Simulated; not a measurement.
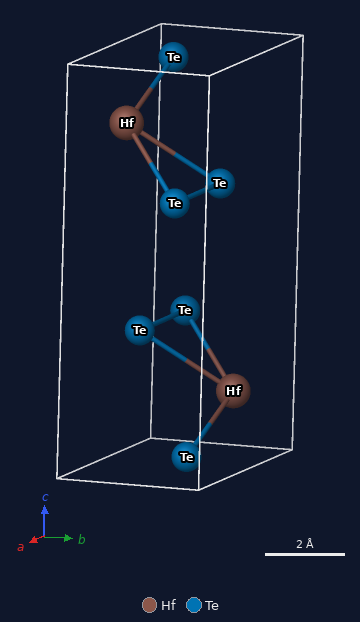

Fig. 1: The input geometry (ball-and-stick view of the cell of the calculation, seen slightly off an axis). An atom can appear more than once, as a periodic image. Near neighbours in the periodic cell (some may lie outside the picture): Hf has 8 Te at 2.95 to 3.20 Å; Te has 2 Hf at 2.95 Å and 2 Te at 2.89 to 3.06 Å; Te has 4 Hf at 2.96 to 3.20 Å.

## Geometry relaxation of HfTe₃ (part 1 of 3)

HfTe₃ (P2₁/m, 8 atoms in the cell), computed with DFT PBE, scalar-relativistic, plane waves, PAW, no spin polarisation.

The structure comes from a database or a generator, so it may or may not be a known phase.

### Output
```
band count auto-derived: 91 (N_el = 148.0; filled up to band 74; 89 by the electrons, moments and atoms)
Engine: dft, x86_64-unknown-linux-gnu
Pseudopotentials: kind: paw
Pseudopotential: Hf, paw, valence charge 26, recommended cutoff 420 eV (normal), Hf.paw
Pseudopotential: Te, paw, valence charge 16, recommended cutoff 420 eV (normal), Te.paw
Functional definition: PBE
  parameter kappa = 0.804
  parameter beta = 0.06672455060314922
  exchange = pbe_x(kappa = kappa, mu = beta*pi^2/3)
  correlation = pbe_c(beta = beta)
Crystal: 8 atoms, lattice volume = 246.365 Å³
Basis set: ecut = 420 eV, 4805 PW (Γ), exchange–correlation on 80×54×144 points (8 copies of the dense FFT grid, shifted against one another)
Bands: 91, of which v1, the nominal top of the filled ones, is band 74 counted from 1 (73 counted from 0)
Symmetry: 4 space group operations
Space group: P21/m (ITA 11), of the structure as read, at distance tolerance 6.3e-5 Å
k-points: 84 of 240
Non-local potential: Hf, projectors of the file, l = 0: 3, l = 1: 2, l = 2: 2, l = 3: 3
Non-local potential: Te, projectors of the file, l = 0: 2, l = 1: 2, l = 2: 2, l = 3: 2
PAW form: soft (Blöchl's): semilocal exchange-correlation on the pseudo side does not see the compensation charge
PAW one-centre angular grid: Hf, 590 points (default); XC on 64 Gauss nodes
PAW one-centre angular grid: Te, 590 points (default); XC on 64 Gauss nodes
Initial density: superposition of atomic densities (neutral atoms: chi_scale 0, normalization atom), corrected by the library's trained network
Initial wavefunctions: pseudopotential atomic-orbital guess
Functional: x = pbe(κ = 0.804, μ = 0.2195149727645171), c = pbe(β = 0.06672455060314922)
SCF iter   1: F=—  HF=-73327.518575 eV  |F-HF|=—  |Δ(HF+E_count)|=         —  Δρ=2.54e-3  dr2=2.10e-2  ethr=1.77e-3  ⟨swp⟩=6.5  Hψ=28737  notcnv=0  defer=13
preconditioner: auto → LDOS  [metal: Δε(μ)=0.028 eV  Ē_g=11.329 eV  σ=0.150 eV  W_gap=0.05  n_scr=66 (ndim 8)  ℏωp=20.1 eV  f_vac=0.089  D(μ)=2.38/eV (n_scr^D=10)  β→1.0]
SCF iter   2: F=—  HF=-73327.528746 eV  |F-HF|=—  |Δ(HF+E_count)|=   1.02e-2  Δρ=1.33e-3  dr2=9.75e-3  ethr=1.42e-5  ⟨swp⟩=2.0  Hψ=14961  notcnv=0  defer=25
SCF iter   3: F=—  HF=-73327.526707 eV  |F-HF|=—  |Δ(HF+E_count)|=   2.04e-3  Δρ=6.22e-4  dr2=2.03e-3  ethr=6.59e-6  ⟨swp⟩=2.0  Hψ=13640  notcnv=0  defer=25
SCF iter   4: F=—  HF=-73327.526264 eV  |F-HF|=—  |Δ(HF+E_count)|=   4.43e-4  Δρ=1.50e-4  dr2=9.44e-5  ethr=1.37e-6  ⟨swp⟩=2.0  Hψ=13596  notcnv=0  defer=25
SCF iter   5: F=—  HF=-73327.526258 eV  |F-HF|=—  |Δ(HF+E_count)|=   6.10e-6  Δρ=4.20e-5  dr2=1.38e-5  ethr=6.38e-8  ⟨swp⟩=2.0  Hψ=13650  notcnv=0  defer=25
SCF iter   6: F=—  HF=-73327.526257 eV  |F-HF|=—  |Δ(HF+E_count)|=   9.44e-7  Δρ=8.54e-6  dr2=2.28e-7  ethr=9.35e-9  ⟨swp⟩=2.0  Hψ=10583  notcnv=0  defer=25
SCF iter   7: F=-73327.526257 eV  HF=-73327.526257 eV  |F-HF|=1.01e-8  |Δ(HF+E_count)|=   2.37e-7  Δρ=2.66e-6  dr2=1.63e-8  ethr=6.76e-11  ⟨swp⟩=11.1  Hψ=34459  notcnv=0
SCF 1 converged in 7 iterations: F = -73327.526257 eV  dr2 = 1.63e-8
  greatest PAW one-centre occupation: 0.998 electrons in one spin orbital (limit 2), on the Hf atom at site 1 (counted from 0), in its partial waves of l = 3
relax step   1: F+E_penalty+E_count = -73327.52625732 eV  Δ(F+E_penalty+E_count) = +0.000e0 eV  max|allowed force component| = 4.486e-2 eV/Å  Δτ_max = 0.0000 Å  P = +0.056 GPa  Ω = 246.365 Å³  (7 SCF iters, dr2 threshold 1.00e-7 eV, accepted)
Crystal: 8 atoms, lattice volume = 246.826 Å³
Basis set: ecut = 420 eV, 4821 PW (Γ), exchange–correlation on 80×54×144 points (8 copies of the dense FFT grid, shifted against one another)
Initial density: handed on by an earlier stage of this run
Initial wavefunctions: those handed on with the density
iter 1 solved again at ethr=2.28e-6 eV; its pass at ethr=3.10e-3 eV (dr2=3.38e-3 eV) is discarded
SCF iter   1: F=—  HF=-73327.527348 eV  |F-HF|=—  |Δ(HF+E_count)|=         —  Δρ=7.29e-4  dr2=3.47e-3  ethr=2.28e-6  ⟨swp⟩=2.1  Hψ=31486  notcnv=0
preconditioner: auto → LDOS  [metal: Δε(μ)=0.013 eV  Ē_g=11.324 eV  σ=0.150 eV  W_gap=0.02  n_scr=66 (ndim 8)  ℏωp=20.1 eV  f_vac=0.090  D(μ)=2.46/eV (n_scr^D=10)  β→1.0]
SCF iter   2: F=—  HF=-73327.527478 eV  |F-HF|=—  |Δ(HF+E_count)|=   1.31e-4  Δρ=7.36e-4  dr2=3.51e-3  ethr=2.28e-6  ⟨swp⟩=2.0  Hψ=13801  notcnv=0
SCF iter   3: F=—  HF=-73327.526623 eV  |F-HF|=—  |Δ(HF+E_count)|=   8.55e-4  Δρ=8.59e-5  dr2=1.73e-5  ethr=2.28e-6  ⟨swp⟩=2.0  Hψ=11121  notcnv=0
SCF iter   4: F=—  HF=-73327.526619 eV  |F-HF|=—  |Δ(HF+E_count)|=   4.06e-6  Δρ=3.54e-5  dr2=6.55e-6  ethr=1.17e-8  ⟨swp⟩=2.0  Hψ=13997  notcnv=0
SCF iter   5: F=—  HF=-73327.526618 eV  |F-HF|=—  |Δ(HF+E_count)|=   7.72e-7  Δρ=1.27e-5  dr2=4.67e-7  ethr=4.43e-9  ⟨swp⟩=2.1  Hψ=11148  notcnv=0
SCF iter   6: F=-73327.526618 eV  HF=-73327.526618 eV  |F-HF|=1.37e-8  |Δ(HF+E_count)|=   4.71e-8  Δρ=3.18e-6  dr2=3.09e-8  ethr=8.50e-11  ⟨swp⟩=7.1  Hψ=31435  notcnv=0
SCF 2 converged in 6 iterations: F = -73327.526618 eV  dr2 = 3.09e-8
relax step   2: F+E_penalty+E_count = -73327.52661822 eV  Δ(F+E_penalty+E_count) = -3.609e-4 eV  max|allowed force component| = 2.381e-2 eV/Å  Δτ_max = 0.0091 Å  P = -0.073 GPa  Ω = 246.826 Å³  energy of the carried Pulay correction = -8.030e-5 eV  (6 SCF iters, dr2 threshold 1.26e-7 eV, accepted)
Crystal: 8 atoms, lattice volume = 247.066 Å³
iter 1 solved again at ethr=8.37e-7 eV; its pass at ethr=3.10e-3 eV (dr2=1.24e-3 eV) is discarded
SCF iter   1: F=—  HF=-73327.527307 eV  |F-HF|=—  |Δ(HF+E_count)|=         —  Δρ=6.20e-4  dr2=1.27e-3  ethr=8.37e-7  ⟨swp⟩=3.5  Hψ=33425  notcnv=0
preconditioner: auto → LDOS  [metal: Δε(μ)=0.018 eV  Ē_g=11.327 eV  σ=0.150 eV  W_gap=0.03  n_scr=66 (ndim 8)  ℏωp=20.0 eV  f_vac=0.093  D(μ)=2.45/eV (n_scr^D=10)  β→1.0]
SCF iter   2: F=—  HF=-73327.527620 eV  |F-HF|=—  |Δ(HF+E_count)|=   3.13e-4  Δρ=6.45e-4  dr2=2.43e-3  ethr=8.37e-7  ⟨swp⟩=2.8  Hψ=14157  notcnv=0
SCF iter   3: F=—  HF=-73327.526995 eV  |F-HF|=—  |Δ(HF+E_count)|=   6.25e-4  Δρ=1.13e-4  dr2=4.32e-5  ethr=8.37e-7  ⟨swp⟩=2.0  Hψ=13721  notcnv=0
SCF iter   4: F=—  HF=-73327.526923 eV  |F-HF|=—  |Δ(HF+E_count)|=   7.23e-5  Δρ=2.68e-5  dr2=4.51e-6  ethr=2.92e-8  ⟨swp⟩=2.0  Hψ=13775  notcnv=0
SCF iter   5: F=—  HF=-73327.526992 eV  |F-HF|=—  |Δ(HF+E_count)|=   6.89e-5  Δρ=5.70e-6  dr2=1.37e-7  ethr=3.05e-9  ⟨swp⟩=3.0  Hψ=14345  notcnv=0
SCF iter   6: F=-73327.526992 eV  HF=-73327.526992 eV  |F-HF|=3.61e-9  |Δ(HF+E_count)|=   1.61e-8  Δρ=1.78e-6  dr2=7.11e-9  ethr=2.42e-11  ⟨swp⟩=7.1  Hψ=31459  notcnv=0
SCF 3 converged in 6 iterations: F = -73327.526992 eV  dr2 = 7.11e-9
relax step   3: F+E_penalty+E_count = -73327.52699158 eV  Δ(F+E_penalty+E_count) = -3.734e-4 eV  max|allowed force component| = 1.232e-2 eV/Å  Δτ_max = 0.0110 Å  P = -0.001 GPa  Ω = 247.066 Å³  energy of the carried Pulay correction = -1.220e-4 eV  (6 SCF iters, dr2 threshold 3.58e-8 eV, accepted)
Crystal: 8 atoms, lattice volume = 246.902 Å³
iter 1 solved again at ethr=4.06e-6 eV; its pass at ethr=3.10e-3 eV (dr2=6.01e-3 eV) is discarded
SCF iter   1: F=—  HF=-73327.528767 eV  |F-HF|=—  |Δ(HF+E_count)|=         —  Δρ=1.43e-3  dr2=6.15e-3  ethr=4.06e-6  ⟨swp⟩=2.1  Hψ=32857  notcnv=0
preconditioner: auto → LDOS  [metal: Δε(μ)=0.009 eV  Ē_g=11.329 eV  σ=0.150 eV  W_gap=0.02  n_scr=64 (ndim 8)  ℏωp=20.1 eV  f_vac=0.093  D(μ)=2.45/eV (n_scr^D=10)  β→1.0]
SCF iter   2: F=—  HF=-73327.529748 eV  |F-HF|=—  |Δ(HF+E_count)|=   9.81e-4  Δρ=1.21e-3  dr2=7.99e-3  ethr=4.06e-6  ⟨swp⟩=2.0  Hψ=14291  notcnv=0
SCF iter   3: F=—  HF=-73327.527493 eV  |F-HF|=—  |Δ(HF+E_count)|=   2.25e-3  Δρ=1.49e-4  dr2=3.15e-5  ethr=4.06e-6  ⟨swp⟩=2.0  Hψ=12433  notcnv=0
SCF iter   4: F=—  HF=-73327.527475 eV  |F-HF|=—  |Δ(HF+E_count)|=   1.76e-5  Δρ=4.93e-5  dr2=7.90e-6  ethr=2.13e-8  ⟨swp⟩=2.0  Hψ=13891  notcnv=0
SCF iter   5: F=—  HF=-73327.527540 eV  |F-HF|=—  |Δ(HF+E_count)|=   6.47e-5  Δρ=1.06e-5  dr2=3.10e-7  ethr=5.34e-9  ⟨swp⟩=2.0  Hψ=13722  notcnv=0
SCF iter   6: F=—  HF=-73327.527540 eV  |F-HF|=—  |Δ(HF+E_count)|=   9.96e-8  Δρ=3.87e-6  dr2=9.13e-8  ethr=2.10e-10  ⟨swp⟩=2.0  Hψ=13731  notcnv=0
SCF iter   7: F=-73327.527540 eV  HF=-73327.527540 eV  |F-HF|=1.86e-9  |Δ(HF+E_count)|=   1.12e-8  Δρ=1.19e-6  dr2=1.24e-9  ethr=6.41e-12  ⟨swp⟩=4.4  Hψ=35555  notcnv=0
SCF 4 converged in 7 iterations: F = -73327.527540 eV  dr2 = 1.24e-9
relax step   4: F+E_penalty+E_count = -73327.52754022 eV  Δ(F+E_penalty+E_count) = -5.486e-4 eV  max|allowed force component| = 3.778e-3 eV/Å  Δτ_max = 0.0290 Å  P = +0.002 GPa  Ω = 246.902 Å³  energy of the carried Pulay correction = -9.352e-5 eV  (7 SCF iters, dr2 threshold 9.49e-9 eV, accepted)
Crystal: 8 atoms, lattice volume = 245.974 Å³
Basis set: ecut = 420 eV, 4803 PW (Γ), exchange–correlation on 80×54×144 points (8 copies of the dense FFT grid, shifted against one another)
iter 1 solved again at ethr=1.87e-4 eV; its pass at ethr=3.10e-3 eV (dr2=2.76e-1 eV) is discarded
SCF iter   1: F=—  HF=-73327.586418 eV  |F-HF|=—  |Δ(HF+E_count)|=         —  Δρ=9.60e-3  dr2=2.82e-1  ethr=1.87e-4  ⟨swp⟩=1.8  Hψ=38496  notcnv=0
preconditioner: auto → LDOS  [metal: Δε(μ)=0.015 eV  Ē_g=11.344 eV  σ=0.150 eV  W_gap=0.02  n_scr=66 (ndim 8)  ℏωp=20.1 eV  f_vac=0.091  D(μ)=2.47/eV (n_scr^D=10)  β→1.0]
SCF iter   2: F=—  HF=-73327.632231 eV  |F-HF|=—  |Δ(HF+E_count)|=   4.58e-2  Δρ=8.20e-3  dr2=3.75e-1  ethr=1.87e-4  ⟨swp⟩=3.2  Hψ=17332  notcnv=0  defer=1
SCF iter   3: F=—  HF=-73327.528026 eV  |F-HF|=—  |Δ(HF+E_count)|=   1.04e-1  Δρ=1.02e-3  dr2=1.37e-3  ethr=1.87e-4  ⟨swp⟩=3.0  Hψ=15142  notcnv=0  defer=7
SCF iter   4: F=—  HF=-73327.528309 eV  |F-HF|=—  |Δ(HF+E_count)|=   2.84e-4  Δρ=3.66e-4  dr2=4.00e-4  ethr=9.26e-7  ⟨swp⟩=2.8  Hψ=14459  notcnv=0  defer=7
SCF iter   5: F=—  HF=-73327.528205 eV  |F-HF|=—  |Δ(HF+E_count)|=   1.04e-4  Δρ=8.08e-5  dr2=1.29e-5  ethr=2.70e-7  ⟨swp⟩=2.0  Hψ=13706  notcnv=0  defer=7
SCF iter   6: F=—  HF=-73327.528261 eV  |F-HF|=—  |Δ(HF+E_count)|=   5.62e-5  Δρ=2.40e-5  dr2=2.74e-6  ethr=8.69e-9  ⟨swp⟩=2.0  Hψ=13899  notcnv=0  defer=7
SCF iter   7: F=—  HF=-73327.528261 eV  |F-HF|=—  |Δ(HF+E_count)|=   3.05e-7  Δρ=8.40e-6  dr2=9.78e-8  ethr=1.85e-9  ⟨swp⟩=2.0  Hψ=13706  notcnv=0  defer=7
SCF iter   8: F=—  HF=-73327.528261 eV  |F-HF|=—  |Δ(HF+E_count)|=   5.47e-8  Δρ=2.55e-6  dr2=7.27e-9  ethr=6.61e-11  ⟨swp⟩=2.0  Hψ=13821  notcnv=0  defer=7
SCF iter   9: F=-73327.528261 eV  HF=-73327.528261 eV  |F-HF|=2.91e-11  |Δ(HF+E_count)|=   1.02e-8  Δρ=6.25e-7  dr2=6.96e-10  ethr=1.00e-12  ⟨swp⟩=8.1  Hψ=40449  notcnv=0
SCF 5 converged in 9 iterations: F = -73327.528261 eV  dr2 = 6.96e-10
relax step   5: F+E_penalty+E_count = -73327.52826108 eV  Δ(F+E_penalty+E_count) = -7.209e-4 eV  max|allowed force component| = 2.649e-2 eV/Å  Δτ_max = 0.1994 Å  P = +0.052 GPa  Ω = 245.974 Å³  energy of the carried Pulay correction = +6.830e-5 eV  (9 SCF iters, dr2 threshold 8.92e-10 eV, accepted)
Crystal: 8 atoms, lattice volume = 246.608 Å³
Basis set: ecut = 420 eV, 4817 PW (Γ), exchange–correlation on 80×54×144 points (8 copies of the dense FFT grid, shifted against one another)
iter 1 solved again at ethr=4.54e-5 eV; its pass at ethr=3.10e-3 eV (dr2=6.71e-2 eV) is discarded
SCF iter   1: F=—  HF=-73327.542441 eV  |F-HF|=—  |Δ(HF+E_count)|=         —  Δρ=4.70e-3  dr2=6.72e-2  ethr=4.54e-5  ⟨swp⟩=1.2  Hψ=40284  notcnv=0
preconditioner: auto → LDOS  [metal: Δε(μ)=0.026 eV  Ē_g=11.331 eV  σ=0.150 eV  W_gap=0.04  n_scr=66 (ndim 8)  ℏωp=20.1 eV  f_vac=0.093  D(μ)=2.47/eV (n_scr^D=10)  β→1.0]
SCF iter   2: F=—  HF=-73327.552932 eV  |F-HF|=—  |Δ(HF+E_count)|=   1.05e-2  Δρ=3.96e-3  dr2=8.60e-2  ethr=4.54e-5  ⟨swp⟩=3.0  Hψ=15905  notcnv=0
SCF iter   3: F=—  HF=-73327.528712 eV  |F-HF|=—  |Δ(HF+E_count)|=   2.42e-2  Δρ=5.00e-4  dr2=3.84e-4  ethr=4.54e-5  ⟨swp⟩=2.0  Hψ=13578  notcnv=0
SCF iter   4: F=—  HF=-73327.528776 eV  |F-HF|=—  |Δ(HF+E_count)|=   6.38e-5  Δρ=1.67e-4  dr2=8.33e-5  ethr=2.60e-7  ⟨swp⟩=2.0  Hψ=13885  notcnv=0
SCF iter   5: F=—  HF=-73327.528714 eV  |F-HF|=—  |Δ(HF+E_count)|=   6.25e-5  Δρ=3.52e-5  dr2=2.63e-6  ethr=5.63e-8  ⟨swp⟩=2.0  Hψ=13721  notcnv=0
SCF iter   6: F=—  HF=-73327.528792 eV  |F-HF|=—  |Δ(HF+E_count)|=   7.80e-5  Δρ=1.15e-5  dr2=7.74e-7  ethr=1.78e-9  ⟨swp⟩=2.0  Hψ=13984  notcnv=0
SCF iter   7: F=-73327.528792 eV  HF=-73327.528792 eV  |F-HF|=9.72e-9  |Δ(HF+E_count)|=   8.41e-8  Δρ=3.92e-6  dr2=2.15e-8  ethr=2.96e-11  ⟨swp⟩=5.3  Hψ=42176  notcnv=0
SCF 6 converged in 7 iterations: F = -73327.528792 eV  dr2 = 2.15e-8
relax step   6: F+E_penalty+E_count = -73327.52879159 eV  Δ(F+E_penalty+E_count) = -5.305e-4 eV  max|allowed force component| = 7.214e-3 eV/Å  Δτ_max = 0.0962 Å  P = -0.010 GPa  Ω = 246.608 Å³  energy of the carried Pulay correction = -4.224e-5 eV  (7 SCF iters, dr2 threshold 4.39e-8 eV, accepted)
Crystal: 8 atoms, lattice volume = 246.419 Å³
Basis set: ecut = 420 eV, 4815 PW (Γ), exchange–correlation on 80×54×144 points (8 copies of the dense FFT grid, shifted against one another)
iter 1 solved again at ethr=3.39e-6 eV; its pass at ethr=3.10e-3 eV (dr2=5.01e-3 eV) is discarded
SCF iter   1: F=—  HF=-73327.529945 eV  |F-HF|=—  |Δ(HF+E_count)|=         —  Δρ=1.28e-3  dr2=5.08e-3  ethr=3.39e-6  ⟨swp⟩=2.0  Hψ=32718  notcnv=0
preconditioner: auto → LDOS  [metal: Δε(μ)=0.033 eV  Ē_g=11.332 eV  σ=0.150 eV  W_gap=0.05  n_scr=66 (ndim 8)  ℏωp=20.1 eV  f_vac=0.092  D(μ)=2.47/eV (n_scr^D=10)  β→1.0]
SCF iter   2: F=—  HF=-73327.530794 eV  |F-HF|=—  |Δ(HF+E_count)|=   8.50e-4  Δρ=1.10e-3  dr2=6.87e-3  ethr=3.39e-6  ⟨swp⟩=2.7  Hψ=14043  notcnv=0
SCF iter   3: F=—  HF=-73327.528901 eV  |F-HF|=—  |Δ(HF+E_count)|=   1.89e-3  Δρ=1.36e-4  dr2=2.21e-5  ethr=3.39e-6  ⟨swp⟩=2.0  Hψ=12461  notcnv=0
SCF iter   4: F=—  HF=-73327.528861 eV  |F-HF|=—  |Δ(HF+E_count)|=   3.97e-5  Δρ=4.69e-5  dr2=6.48e-6  ethr=1.49e-8  ⟨swp⟩=2.1  Hψ=14006  notcnv=0
SCF iter   5: F=—  HF=-73327.528934 eV  |F-HF|=—  |Δ(HF+E_count)|=   7.30e-5  Δρ=9.63e-6  dr2=1.88e-7  ethr=4.38e-9  ⟨swp⟩=2.0  Hψ=13721  notcnv=0
SCF iter   6: F=—  HF=-73327.528934 eV  |F-HF|=—  |Δ(HF+E_count)|=   9.43e-8  Δρ=3.12e-6  dr2=5.25e-8  ethr=1.27e-10  ⟨swp⟩=2.0  Hψ=13938  notcnv=0
SCF iter   7: F=-73327.528934 eV  HF=-73327.528934 eV  |F-HF|=6.26e-10  |Δ(HF+E_count)|=   6.33e-9  Δρ=9.94e-7  dr2=1.42e-9  ethr=2.20e-12  ⟨swp⟩=5.3  Hψ=41418  notcnv=0
SCF 7 converged in 7 iterations: F = -73327.528934 eV  dr2 = 1.42e-9
relax step   7: F+E_penalty+E_count = -73327.52893447 eV  Δ(F+E_penalty+E_count) = -1.429e-4 eV  max|allowed force component| = 5.713e-3 eV/Å  Δτ_max = 0.0261 Å  P = -0.006 GPa  Ω = 246.419 Å³  energy of the carried Pulay correction = -9.342e-6 eV  (7 SCF iters, dr2 threshold 3.25e-9 eV, accepted)
Crystal: 8 atoms, lattice volume = 246.281 Å³
Basis set: ecut = 420 eV, 4809 PW (Γ), exchange–correlation on 80×54×144 points (8 copies of the dense FFT grid, shifted against one another)
iter 1 solved again at ethr=7.47e-7 eV; its pass at ethr=3.10e-3 eV (dr2=1.11e-3 eV) is discarded
```

The PBE cell relaxation behind this (8 atoms in its input) took 13 min of wall time on one thread of Intel Xeon 6975P-C (Granite Rapids), with a peak memory of 1.4 GiB. Command: `dft run input.yaml --threads 1 --pin off --max-ram 2560MiB --backend cpu --events-out ev --progress --plain --runs-dir out`. The host was shared, and the program was a development build.
